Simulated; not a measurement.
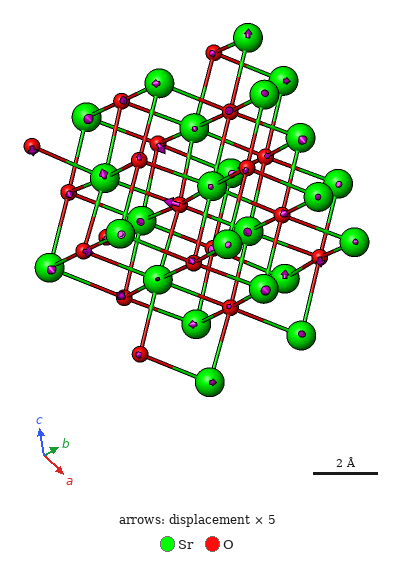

A relaxation of crystalline SrO (set up in P1). The starting structure is drawn; purple arrows show the displacements, magnified 5 times.

Style: ball-and-stick. Shown: the atoms within 5.8 Å of the atom that moves most (axes of the cell of the calculation), slightly off an axis.

Level of theory: DFT PBE, scalar-relativistic, plane waves, PAW.

Input file:
```yaml
crystal:
  lattice:
    - [-5.1949040411, 5.1949040411, -5.1949040411]
    - [5.1949040411, 5.1949040411, 5.1949040411]
    - [5.1949040411, -5.1949040411, -5.1949040411]
  atoms:
    - { symbol: Sr, position: [0.2532229504, 0.499932224, 0.755754933] }
    - { symbol: Sr, position: [-0.004606419, 0.7509340044, 0.7444426895] }
    - { symbol: Sr, position: [0.5039038252, 0.5080477953, 0.5024490076] }
    - { symbol: Sr, position: [0.7496213611, -0.004224561, 0.7438503934] }
    - { symbol: Sr, position: [0.2479462701, 0.7534444062, 0.4989111633] }
    - { symbol: Sr, position: [0.5002092794, 0.2492117077, 0.7492284449] }
    - { symbol: Sr, position: [-0.0094085402, 0.0031169775, 0.4983925013] }
    - { symbol: Sr, position: [0.7509023062, 0.5053474685, 0.2521191717] }
    - { symbol: Sr, position: [0.49588431, 0.7520967605, 0.2494463327] }
    - { symbol: Sr, position: [0.7434089399, 0.2448444319, 0.4980010586] }
    - { symbol: Sr, position: [-0.009611253, 0.5038306244, -0.0032000227] }
    - { symbol: Sr, position: [0.2448559824, -0.0004109895, 0.2467389864] }
    - { symbol: Sr, position: [-0.0011496338, 0.2471562796, 0.2522651557] }
    - { symbol: Sr, position: [0.7536642327, 0.7489463771, 0.0057962599] }
    - { symbol: Sr, position: [0.4991080935, -0.0043257763, 0.0033769072] }
    - { symbol: Sr, position: [0.2500718055, 0.2515669339, -0.0073919071] }
    - { symbol: O, position: [0.2411681275, 0.750503803, 0.0034377903] }
    - { symbol: O, position: [-0.0017669179, 0.0014818227, 0.0081371999] }
    - { symbol: O, position: [0.5026516839, 0.7464765518, 0.7563337933] }
    - { symbol: O, position: [0.7513783383, 0.2534854802, -0.0036821181] }
    - { symbol: O, position: [0.2421119838, -0.0082508051, 0.7493016826] }
    - { symbol: O, position: [0.5137487427, 0.5088327492, 0.0049531305] }
    - { symbol: O, position: [-0.0054555414, 0.2533912878, 0.7507773951] }
    - { symbol: O, position: [0.7541895404, 0.74780249, 0.5025205352] }
    - { symbol: O, position: [0.5000814086, 0.0062252852, 0.5011314231] }
    - { symbol: O, position: [0.7518341332, 0.5026339566, 0.7490155697] }
    - { symbol: O, position: [-0.0075007689, 0.747903964, 0.2429674665] }
    - { symbol: O, position: [0.2582427325, 0.2507648293, 0.5022962096] }
    - { symbol: O, position: [0.0007096633, 0.5054136395, 0.5058467816] }
    - { symbol: O, position: [0.7442453779, -0.0030959967, 0.2452239432] }
    - { symbol: O, position: [0.4996756792, 0.2476789381, 0.2453790378] }
    - { symbol: O, position: [0.247077601, 0.4930118095, 0.2491538146] }
basis:
  ecutwfc: 420
  xc_grid: 2
kpoints:
  mp_grid: { grid: [2, 2, 2], shift: [0.5, 0.5, 0.5] }
hamiltonian:
  xc: pbe
scf:
  occupations: { method: gaussian, width: 0.02 }
output:
  forces: true
  stress: false
  eigenvalues: true
relax:
  adjacent_minimum: "off"
  f_tol: 0.03
  max_steps: 25
```

Launched with:
```bash
dft run input.yaml --threads 8 --pin off --max-ram 14336MiB --backend cpu --events-out ev --progress --plain --runs-dir out
```

What did the optimiser do to the structure, and how much energy did it gain?

The atom that moves furthest is O22 (0.11 Å roughly along [−3 −2 −1]). By element the largest moves are O 0.11 Å, Sr 0.09 Å. The lattice vectors keep their values. Near-neighbour distances that change, for instance: Sr11–Sr14 3.541 → 3.673 Å, Sr14–O27 2.478 → 2.597 Å, Sr1–Sr16 3.565 → 3.673 Å, Sr14–O22 2.489 → 2.597 Å. Among the angles between lasting bonds that change: O24–Sr7–O28 173.6° → 180.0°, O21–Sr16–O32 174.6° → 180.0°, Sr3–O28–Sr7 174.9° → 180.0°. The space group (tolerance 0.01 Å) goes from P1 (No. 1) to Fm-3m (No. 225). After 2 accepted moves (3 points after the start) the energy has fallen by 0.409 eV per cell of the calculation. The largest force component goes from 0.73 to 0.0016 eV/Å. The line search rejected the trial step at point 1 of the run, counted from 0. Cost: 47 s on 8 threads of Arm Neoverse V1, on a shared host, peak memory 1.9 GiB.
